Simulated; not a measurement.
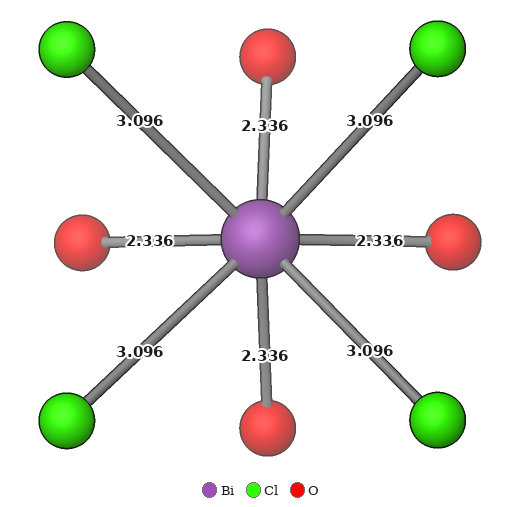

The surroundings of site Bi1 (at 0.500, 0.000, 0.342) in BiClO (P4/nmm), with bond lengths in Å.

Origin of the cell: the end point of a relaxation with DFT PBE, scalar-relativistic, plane waves, PAW.

```
CELL_PARAMETERS angstrom
3.91088 0.00000 0.00000
0.00000 3.91088 0.00000
0.00000 0.00000 8.10796
ATOMIC_POSITIONS crystal
Bi 0.50000 0.00000 0.34242
Bi 0.00000 0.50000 0.65758
Cl 0.00000 0.50000 0.17084
Cl 0.50000 0.00000 0.82916
O 0.00000 0.00000 0.50000
O 0.50000 0.50000 0.50000
```

Bond valence s = exp((R0 − d)/b), R0 fitted to published crystal structures with b = 0.37 Å; R0 in Å: Bi3+–Cl 2.445; Bi3+–O 2.076.

Question: Calculate the bond-valence sum of Bi1 from the bonds drawn.

Answer: 4 × 0.495 + 4 × 0.172 = 2.67 v.u., against a formal valence of 3: underbonded (bonds long for this ion) by 0.33.

Question: And over the whole structure?

Answer:
| site | x, y, z | formal valence | bond-valence sum | difference |
| --- | --- | --- | --- | --- |
| Bi1 | 0.500, 0.000, 0.342 | +3 | 2.71 | -0.29 |
| Cl1 | 0.000, 0.500, 0.171 | −1 | 0.72 | -0.28 |
| O1 | 0.000, 0.000, 0.500 | −2 | 1.99 | -0.01 |

These sums include all anions within 5 Å. The global instability index (root mean square of the differences over all atoms) is 0.24 v.u.: above 0.2, which by the usual rule of thumb marks a strained structure, or a parameter that doesn't suit the bond. Cells relaxed with PBE tend to have slightly long bonds, which would lower such sums; a cell held at other lengths needn't follow.

Time and hardware: a run of the PBE cell relaxation behind this (6 atoms in its input) took 15 s on one thread of Arm Neoverse V2. The command was `dft run input.yaml --threads 1 --pin off --max-ram 2560MiB --backend cpu --events-out ev --progress --plain --runs-dir out`. The host was shared, so the time is rough. The program was a development build.
